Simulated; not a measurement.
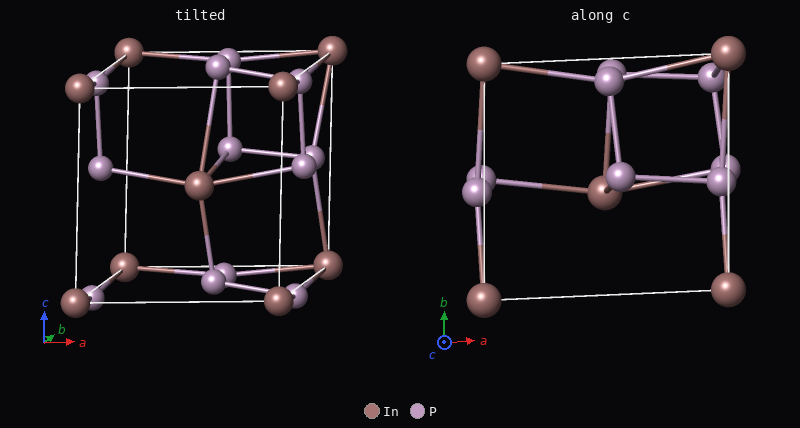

This ball-and-stick model is shown slightly off an axis and along the c axis. The edges of the unit cell are marked.

InP3, a = 5.40 Å, b = 5.23 Å, c = 5.61 Å, α = 85.28°, β = 87.12°, γ = 87.27°.

Calculation details: DFT r2SCAN, scalar-relativistic, plane waves, PAW; a 500 eV plane-wave basis, Brillouin-zone sampling on a 6×6×6 mesh, Gaussian smearing of 0.15 eV, no spin polarisation.

**How large a gap does the method give, if there is one?**

No gap: in this calculation bands cross the Fermi level.

**State the hydrostatic pressure.**

The computed pressure is 4.5 GPa (compressed: it would expand). The stress isn't hydrostatic: its largest component is 8.2 GPa in size.

Origin of the cell: a structure as deposited in the Crystallography Open Database. The cell was then strained or its atoms displaced on purpose. The program was used for an electronic-structure calculation on it.

At this level of theory the run's own cell isn't at rest (compressed, at 4 GPa and forces up to 2.6 eV/Å), so its distances can differ from those at equilibrium, the more so the softer the solid.

The r2SCAN single point behind this (8 atoms in its input) took 69 s of wall time on 2 threads of Arm Neoverse V1, with a peak memory of 1 GiB. Command: `dft run input.yaml --threads 2 --pin off --max-ram 5120MiB --backend cpu --events-out ev --progress --plain --runs-dir out`. The host was shared, and the program was a development build.
